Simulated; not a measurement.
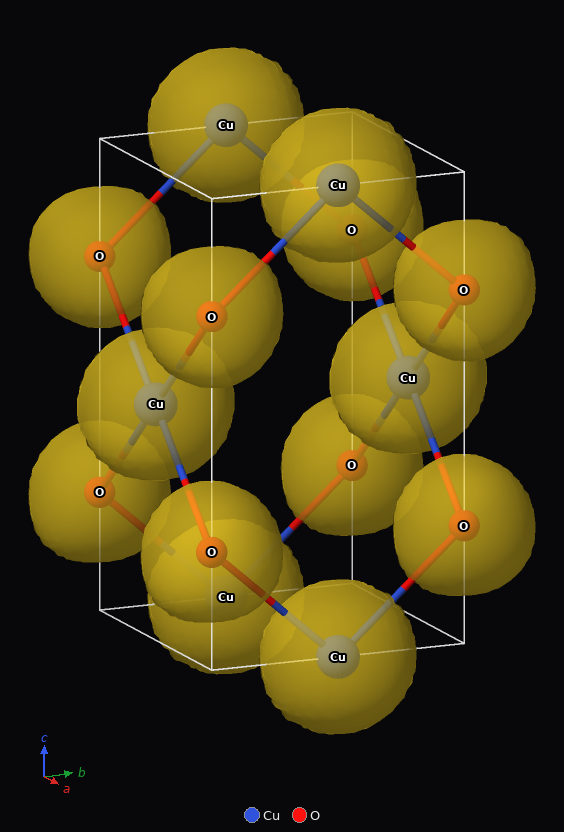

CuO. Isosurface of the valence charge density (pseudo) at 1 e/Å³ (yellow), seen slightly off an axis. Sticks mark near contacts.

Space group Cccm; a cell that goes back to a database of computed crystals (as listed there, or changed since), not necessarily the ambient phase; computed without spin polarisation.

These are results of DFT PBEsol, scalar-relativistic, plane waves, PAW, not measurements.

The calculation's input:

```
crystal:
  lattice:
    - [2.8795009639, 0.0, 0.0]
    - [0.039072758, 2.8792794796, 0.0]
    - [0.0174953863, 0.0172449008, 5.1763391994]
  atoms:
    - { symbol: Cu, position: [0.5, 0.0, 0.5] }
    - { symbol: Cu, position: [0.0, 0.5, 0.0] }
    - { symbol: O, position: [0.00157603, 0.99832822, 0.2501129] }
    - { symbol: O, position: [0.99842397, 0.00167178, 0.7498871] }
basis:
  ecutwfc: 420
kpoints:
  mp_grid: { grid: [14, 14, 8] }
hamiltonian:
  xc: pbesol
scf:
  occupations: { method: gaussian, width: 0.1 }
output:
  forces: true
  stress: true
  eigenvalues: true
  write_density: true
  write_potential: true
  elf: true
  volumetric_format: npy
relax:
  adjacent_minimum: "off"
  f_tol: 0.01
  max_steps: 60
  cell: { stress_tol: 0.05 }
```

Launched as:

```sh
dft run input.yaml --threads 1 --pin off --max-ram 2560MiB --backend cpu --events-out ev --progress --plain --runs-dir out
```

Below, planes, directions and counts refer to the standardised cell (a = 2.89 Å, b = 2.89 Å, c = 5.09 Å, α = 89.96°, β = 89.96°, γ = 89.85°).

The fields are those of the relaxed geometry.

Q: Which contacts does the surface bridge?

A: At this value the density breaks into separate islands; it holds about 80 % of the electrons treated as valence (semicore included). It bridges none of the near contacts. It is pinched off along the shortest Cu–O (1.93 Å) contacts. On the grid the lowest density along these lines, outside the cores, is 0.69 e/Å³ (Cu–O, 1.93 Å).

Q: Metal or insulator at this level of theory?

A: It has no gap at the Fermi level in this calculation; for some compounds with open d or f shells that is a failure of the functional, or of the magnetic order tried, and not a property.

Cost: the PBEsol cell relaxation behind this (4 atoms in its input) took 4.3 min on one thread of Intel Xeon Platinum 8488C (Sapphire Rapids), with a peak memory of 1 GiB. The host was shared with other jobs. The program was a development build.
